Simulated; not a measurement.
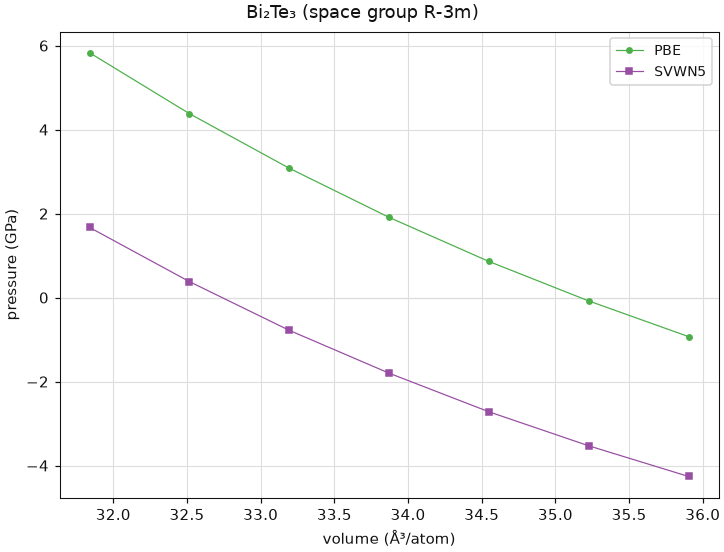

Figure. Pressure against volume, with one curve for each functional, for Bi₂Te₃ (space group R-3m).

Settings that differ: PBE: density cutoff 5800 eV, wave cutoff 1450 eV, potentials PseudoDojo stringent; SVWN5: density cutoff 1680 eV, wave cutoff 420 eV, potentials built-in PAW.

The fitted equilibrium volumes, smallest first, are SVWN5 32.729, PBE 35.164 Å³/atom. The fitted bulk moduli, smallest first, are PBE 46.8, SVWN5 56.9 GPa. For PBE, the pressure falls from 5.83 GPa at volume 31.84 Å³/atom to −0.93 GPa at 35.90 Å³/atom, and changes sign near 35.17 Å³/atom. For SVWN5, the pressure falls from 1.67 GPa at volume 31.84 Å³/atom to −4.26 GPa at 35.90 Å³/atom, and changes sign near 32.74 Å³/atom.

How it was computed, with an electronic-structure code: plane-wave DFT, no spin polarisation; energies at scaled volumes of the given cell, shape and fractions fixed, counted from the fit's minimum, third-order Birch-Murnaghan fit. All runs: no spin polarisation.

k mesh 7×7×7; occupations Fermi–Dirac; smearing width 0.05 eV.

Limits of the calculation: spin-orbit coupling left out, heavy elements; the atomic fractions, and in a volume scan the shape, are frozen while scaling, which makes layered, chain and framework solids too stiff.

Wall times with 5 atoms in the input: SVWN5 single point (7 runs), 8.2 to 14 s each; PBE single point (7 runs), 62 s to 1.8 min each; SVWN5 equation of state, 79 s; PBE equation of state, 9 min. They ran on 2 threads of Arm Neoverse V2. This isn't a like-for-like benchmark. The hosts were shared, so the times are rough. The program was a development build.
